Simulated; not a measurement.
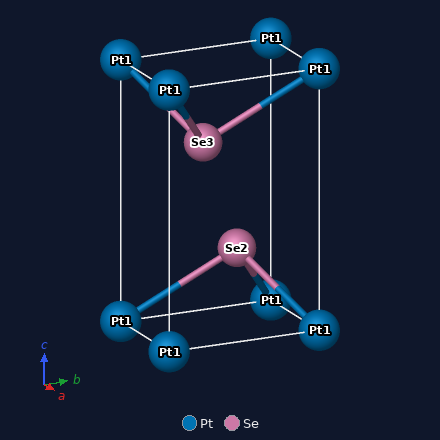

The system is PtSe₂ (P-3m1, No. 164; 3 atoms in the cell); the picture shows the reference structure. The energy is mapped over two homogeneous strains (x along [1 0 0], y along [1 2 0], z along [0 0 1] of the conventional cell). First axis: normal strain along x. Second axis: normal strain along y. Nothing is relaxed (fractional coordinates fixed). The grid has 5 × 5 points. Energies are in meV/atom, from the lowest grid point. Computed with DFT PBE+D3(BJ), scalar-relativistic, plane waves, PAW. Settings: cutoff 420 eV, k-mesh 12×12×8 in the order of the run's cell vectors, gaussian smearing 0.15 eV, no spin polarisation.

Its coordinates:

```
CELL_PARAMETERS angstrom
3.77150 0.00000 0.00000
-1.88575 3.26622 0.00000
0.00000 0.00000 4.82192
ATOMIC_POSITIONS crystal
Pt 0.00000 0.00000 0.00000
Se 0.33333 0.66667 0.26552
Se 0.66667 0.33333 0.73448
```

Range: normal strain along x from −15.0 to 15.0 %; normal strain along y from −15.0 to 15.0 %.

What landscape does the calculation give?

Answer. The lowest grid point is at normal strain along x = 0.0 %, normal strain along y = 0.0 %. No other kind of well shows on this grid. The highest grid point, normal strain along x = −15.0 %, normal strain along y = −15.0 %, lies 1473 meV/atom above the lowest. Round the minimum the valley is somewhat tilted: raising normal strain along x shifts the best value of normal strain along y downwards (coupling k₁₂/√(k₁₁k₂₂) about 0.4).

| normal strain along y ↓, normal strain along x → | −15.0 | −7.5 | 0.0 | 7.5 | 15.0 |
| --- | --- | --- | --- | --- | --- |
| 15.0 | 369 | 207 | 235 | 385 | 603 |
| 7.5 | 360 | 100 | 70 | 187 | 386 |
| 0.0 | 470 | 100 | 0 | 71 | 241 |
| −7.5 | 797 | 293 | 102 | 113 | 238 |
| −15.0 | 1473 | 801 | 493 | 418 | 478 |

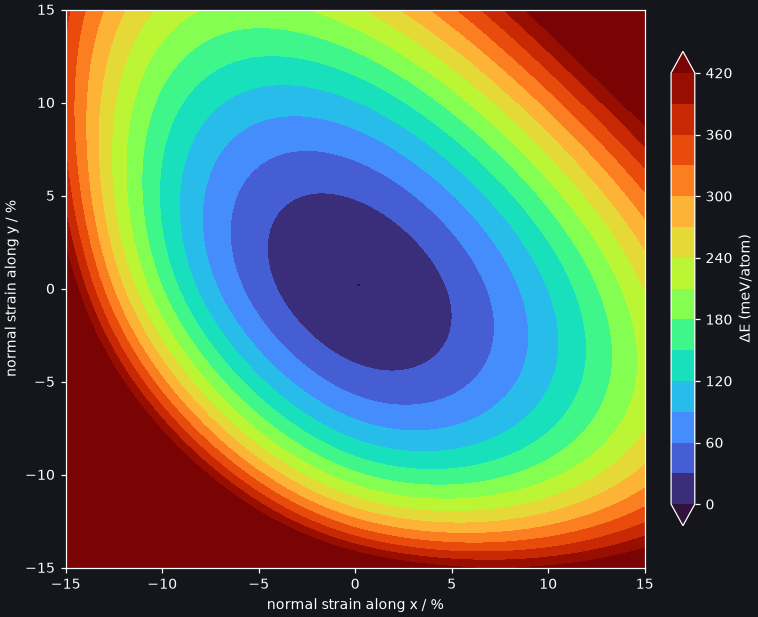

The picture shows filled contours, one colour for all values above the top of the scale. Between grid points the surface is interpolated.

Each point was launched as `dft run input.yaml --threads 1 --pin off --max-ram 2048MiB --backend cpu --events-out ev --progress --plain --runs-dir out`. The whole map (25 points run) took 21 min on 1 thread of Arm Neoverse N1 (shared host).

PAW datasets: the set soft_1.
